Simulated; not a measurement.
Start from this file.

```xyz
4
Lattice="3.8205 0.0000 0.0000 0.0000 3.8205 0.0000 0.0000 0.0000 4.8751" Properties=species:S:1:pos:R:3 pbc="T T T"
Sn    0.0000    1.9102    1.1518
Sn    1.9102    0.0000    3.7233
O     1.9102    1.9102    0.0000
O     0.0000    0.0000    0.0000
```

What would you see if this were drawn?

Formula: SnO. Its lattice is primitive tetragonal, its space group P4/nmm (No. 129). In the cell are 2 Sn, 2 O, which makes 2 formula units. Each Sn has four O at 2.23 Å. The O atoms are each bonded to four Sn in a distorted tetrahedral arrangement at 2.23 Å. The contacts within bonding distance build SnO layers parallel to (001).

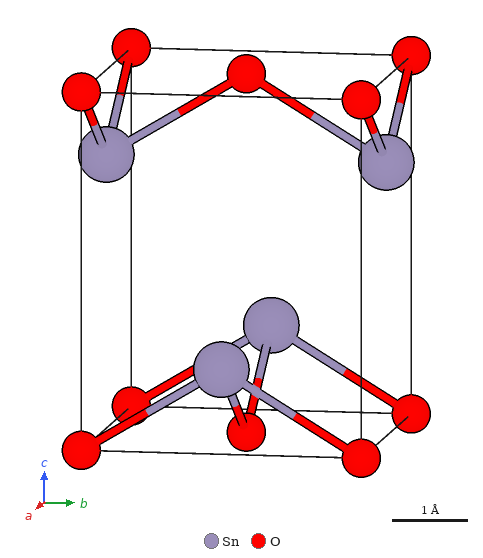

A ball-and-stick rendering, viewed slightly off an axis. One conventional unit cell is outlined, and atoms on its boundary appear in each equivalent place. Colours: tin purple, oxygen red.

The structure was taken from a structure listed in the Materials Project. It was relaxed with DFT PBEsol, scalar-relativistic, plane waves, PAW under a constraint or pressure on the cell, so some stress remains.

Timing: the run behind this (4 atoms in its input) took 2.5 min of wall time on one thread of Arm Neoverse V1, with a peak memory of 0.5 GiB. Launch command: `dft run input.yaml --threads 1 --pin off --max-ram 2560MiB --backend cpu --events-out ev --progress --plain --runs-dir out`. The host was shared, so the time is rough. The program was a development build.
